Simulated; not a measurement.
Structure data:

```cif
data_structure
_symmetry_space_group_name_H-M 'P 1'
_symmetry_Int_Tables_number 1
_cell_length_a 3.3358
_cell_length_b 3.3358
_cell_length_c 3.3773
_cell_angle_alpha 90.000
_cell_angle_beta 90.000
_cell_angle_gamma 120.000
_cell_volume 32.55
loop_
_atom_site_label
_atom_site_type_symbol
_atom_site_fract_x
_atom_site_fract_y
_atom_site_fract_z
_atom_site_occupancy
Hf1 Hf 0.00000 0.00000 0.00000 1
S1 S 0.66667 0.33333 0.50000 1
```

Question: Summarise the structure in words.

Answer: Chemical formula HfS. Space group: P-6m2 (No. 187). Lattice: primitive hexagonal. This arrangement goes by the name tungsten carbide (WC) type. One cell contains 1 Hf, 1 S, 2 atoms in all. The coordination shell of Hf holds six S in a trigonal prismatic arrangement at 2.56 Å. S bonds to six Hf in a trigonal prismatic arrangement at 2.56 Å. Some metal-metal contacts may not be counted. The bonds build a three-dimensional framework.

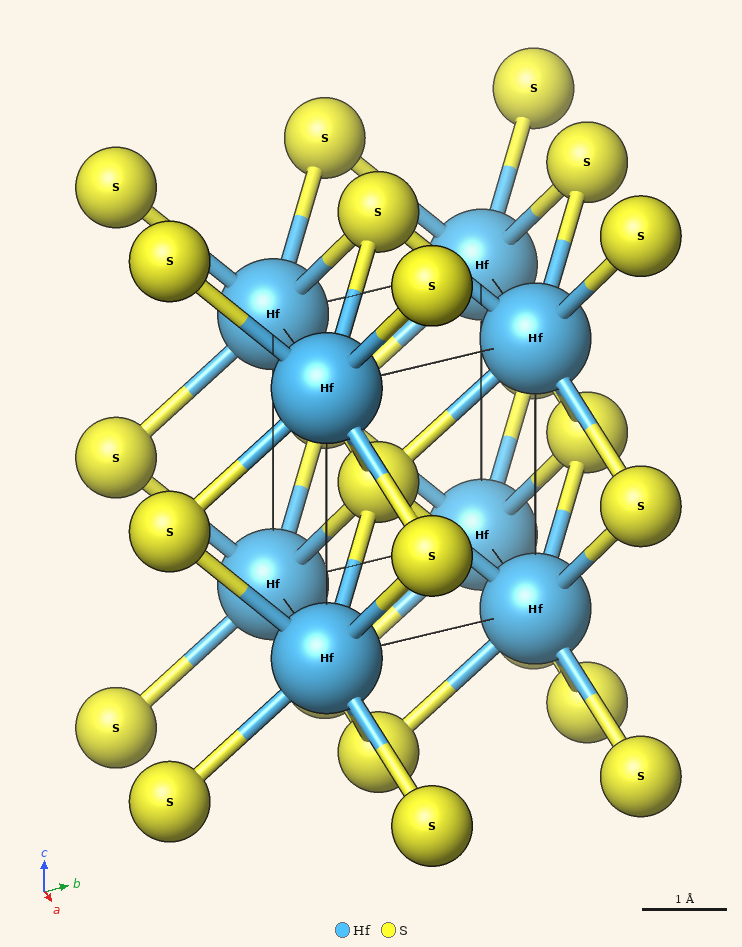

The figure gives a ball-and-stick picture of the atoms, viewed slightly off an axis. The wireframe shows the conventional unit cell. Outside the box, the atoms bonded to those within are drawn. Colours: hafnium blue, sulfur yellow.

Origin of the cell: a structure listed in the Materials Project. Earlier steps of the study may have refined or changed the cell and positions. It was run through an electronic-structure code as a DFT input.

Cost: the LDA phonon run behind this took 22 min of wall time on 2 threads of Intel Xeon at 2.5 GHz (Skylake/Cascade Lake), with a peak memory of 1.9 GiB. The command was `dft run input.yaml --threads 2 --pin off --max-ram 7168MiB --backend cpu --events-out ev --progress --plain --runs-dir out`. The host was shared, so the time is rough. The program was a development build.
